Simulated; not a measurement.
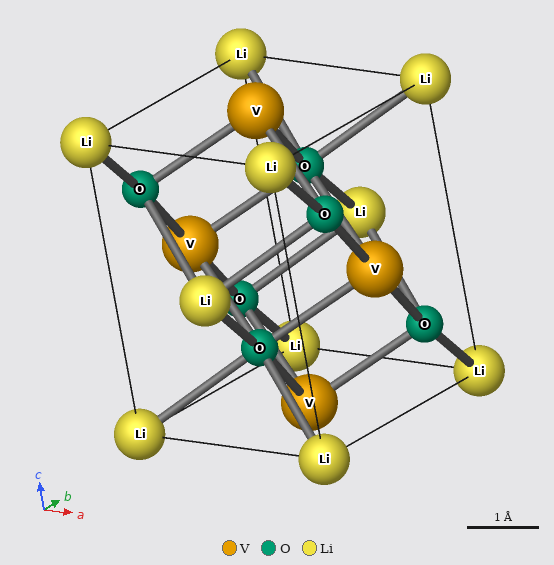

The crystal in a ball-and-stick representation, seen slightly off an axis. Lines trace the edges of the cell (the run's own, in a reduced setting).

```xyz
8
Lattice="-2.9193 0.0000 0.0000 0.0000 1.7124 -4.7344 0.0000 -5.0841 0.0177" Properties=species:S:1:pos:R:3 pbc="T T T"
V    -1.4597    0.8562   -2.3672
V     0.0000   -1.6858   -2.3584
O     0.0000   -3.3963   -1.2574
O    -1.4597   -0.8542   -1.2663
O    -1.4597   -2.5175   -3.4505
O     0.0000    0.0246   -3.4593
Li    0.0000    0.0000    0.0000
Li   -1.4597   -0.8296   -4.7256
```

Setup: DFT, PAW plane waves, LDA+U; an energy cutoff of 420 eV, k-points about 0.37 Å⁻¹ apart, Fermi-Dirac smearing of 0.1 eV, U = 5.90 eV and J = 0.95 eV on V d, collinear spins.

Describe the magnetic solution.

In the lowest state found: antiferromagnetic (within this cell). Site moments: 1 V +1.5 μB and 1 V −1.5 μB. The net spin moment of the whole cell is 0.0 μB.

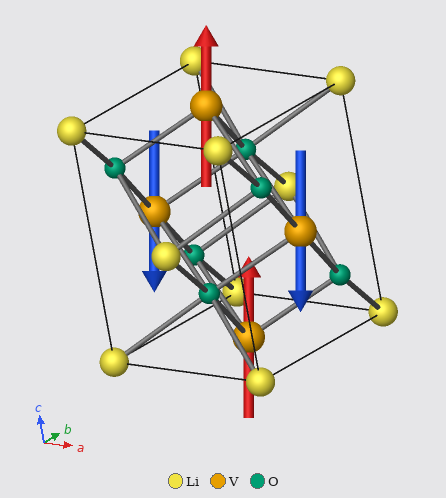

Arrows are the site magnetic moments above 0.25 μB (those induced on non-metal atoms are left out); longer means larger, and red and blue are up and down (without spin-orbit coupling the axis itself is arbitrary).

It goes back to a structure as deposited in the Crystallography Open Database, scaled to 101.7 % of the listed volume. It is drawn as it came out of a relaxation with the program, DFT, PAW plane waves, LDA+U.

Run time: the run behind this (8 atoms in its input) took 2.9 min (wall time) on 2 threads of Arm Neoverse V2. The command was `dft run input.yaml --threads 2 --pin off --max-ram 4096MiB --backend cpu --events-out ev --progress --plain --runs-dir out`. The host was shared with other jobs. The program was a development build.
